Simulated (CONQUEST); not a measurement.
## A series of single points on LiPb

System: LiPb (R-3m, 12 atoms in the cell).
Method: Kohn-Sham DFT of a periodic cell, PBE, PseudoDojo NC PBE, no spin polarisation (CONQUEST 1.3).

The 7 runs differ only in the geometry, by an even scaling of the cell at fixed fractional positions. The structure derives from an entry of the Crystallography Open Database.

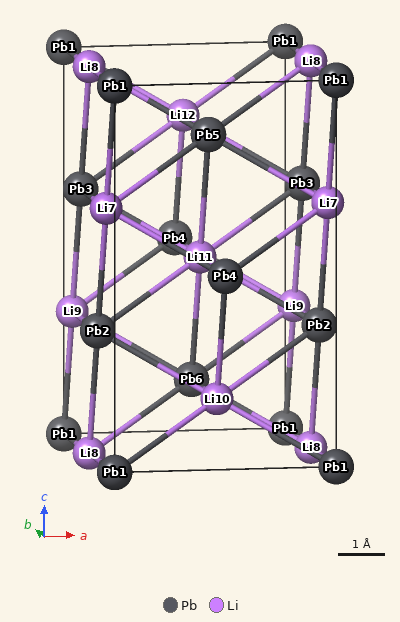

Figure 1. The structure of run 4 (ball-and-stick view of the cell of the calculation, seen slightly off an axis; atoms are numbered from 1 in the order of the input).

### Input of run 4
```
IO.Title LiPb
IO.Coordinates coords.dat
IO.FractionalAtomicCoords T
IO.Iprint 2
IO.Iprint_init 1
General.NumberOfSpecies 2
General.PseudopotentialType hamann
AtomMove.TypeOfRun static
AtomMove.FullStress T
Grid.PointsAlongX 48
Grid.PointsAlongY 60
Grid.PointsAlongZ 96
DM.SolutionMethod diagon
Diag.MPMesh T
Diag.GammaCentred T
Diag.MPMeshX 6
Diag.MPMeshY 5
Diag.MPMeshZ 3
Diag.kT 0.00183747
minE.SCTolerance 1e-6
SC.MaxIters 100
IO.AtomChargeOutput T
%block ChemicalSpeciesLabel
1 207.200 Pb
2 6.940 Li
%endblock
```

Command:
```bash
OMP_NUM_THREADS=1 Conquest
```

Lattice vectors (Å) and fractional positions of run 4:
```
   4.987000    0.000000    0.000000
   0.000000    6.188000    0.000000
   0.000000    0.000000    8.637737
Pb  0.000000  0.000000  0.000000
Pb  0.000000  0.333333  0.333333
Pb  0.000000  0.666667  0.666667
Pb  0.500000  0.000000  0.500000
Pb  0.500000  0.333333  0.833333
Pb  0.500000  0.666667  0.166667
Li  0.000000  0.166667  0.666667
Li  0.000000  0.500000  0.000000
Li  0.000000  0.833333  0.333333
Li  0.500000  0.166667  0.166667
Li  0.500000  0.500000  0.500000
Li  0.500000  0.833333  0.833333
```

Run 3 has the same physical settings and fractional positions; its lattice vectors (Å) are:
```
   4.953529    0.000000    0.000000
   0.000000    6.146469    0.000000
   0.000000    0.000000    8.579764
```

### Results, with one run withheld

| run | volume per atom (Å³) | free energy per atom, from the lowest run given (meV) | pressure (GPa) |
| --- | --- | --- | --- |
| 1 | 20.880 | 26.78 | 3.99 |
| 2 | 21.325 | 16.98 | 3.05 |
| 3 | 21.769 | ? | ? |
| 4 | 22.213 | 4.58 | 1.51 |
| 5 | 22.657 | 1.40 | 0.80 |
| 6 | 23.102 | 0.00 | 0.19 |
| 7 | 23.546 | 0.24 | −0.36 |

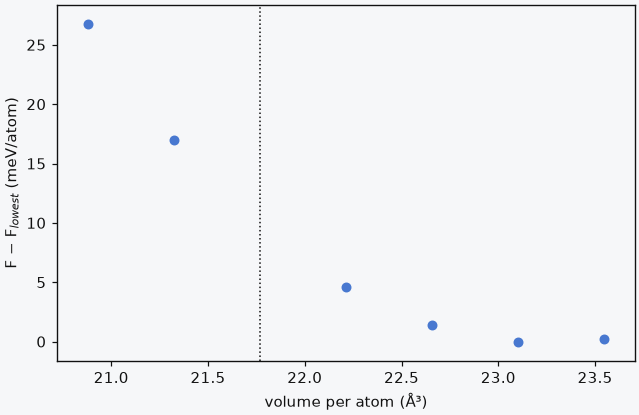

Figure 2. Free energy per atom of the runs given; the dotted line marks run 3.

Fit the runs given and predict run 3.

A cubic polynomial in V^(−2/3) (the Birch–Murnaghan form), fitted to the 6 runs given, misses them by at most 0.02 meV per atom. With x = V^(−2/3) − 0.12640 Å⁻², it reads F = 4.2006 + 2337.8 x + 3.215e+05 x² + 6.3914e+05 x³ (meV per atom). At run 3 it gives 9.68 meV per atom, and the run itself gives 9.70. The slope of the fit gives a pressure −dF/dV of 2.23 GPa there, and the run prints 2.21 GPa. The fit has its minimum at 23.260 Å³ per atom, where V d²F/dV² gives 29 GPa. Cell shape and fractional positions are held, so this is the stiffness under even scaling; the relaxed bulk modulus wasn't computed.

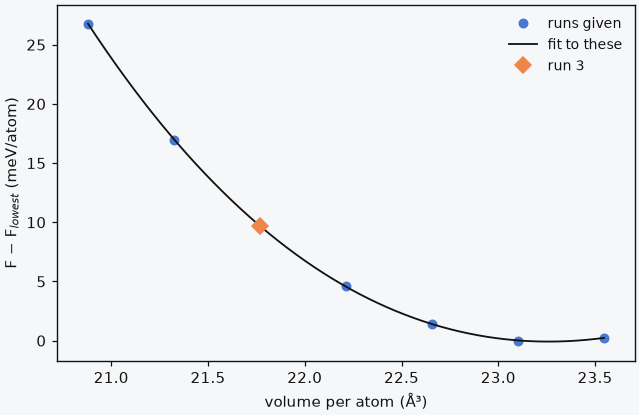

Figure 3. The fit and the withheld run.

### Some lines of the output (run 3)
```
[...]
          DFT Total Energy                 :      -465.515950409053517 Ha
          Free Energy (E-TS)               :      -465.543872464969411 Ha
          DFT Total Energy                 :      -465.541029057466744 Ha
          Free Energy (E-TS)               :      -465.542881619366312 Ha
          DFT Total Energy                 :      -465.541550522015370 Ha
          Free Energy (E-TS)               :      -465.542844483216754 Ha
          DFT Total Energy                 :      -465.541555179108173 Ha
          Free Energy (E-TS)               :      -465.542843970802323 Ha
          DFT Total Energy                 :      -465.541554589987641 Ha
          Free Energy (E-TS)               :      -465.542843848242626 Ha
          DFT Total Energy                 :      -465.541554566857826 Ha
      | Free Energy as E-TS      =      -465.542843848242626 Ha
      |* DFT total energy        =      -465.541554566857826 Ha
    force: Average pressure:      2.21302560 GPa
```

Notes: Spin–orbit coupling is left out, which matters for Pb. With a small basis of atomic orbitals these values can differ much from converged plane-wave results.

Timing: 7 timed runs behind this (PBE equation of state) needed 2.1 to 2.5 min of wall time each (median 2.3 min), on one thread of Intel Xeon at 2.6 GHz (Ice Lake). The hosts were shared with other jobs, which can slow a run.
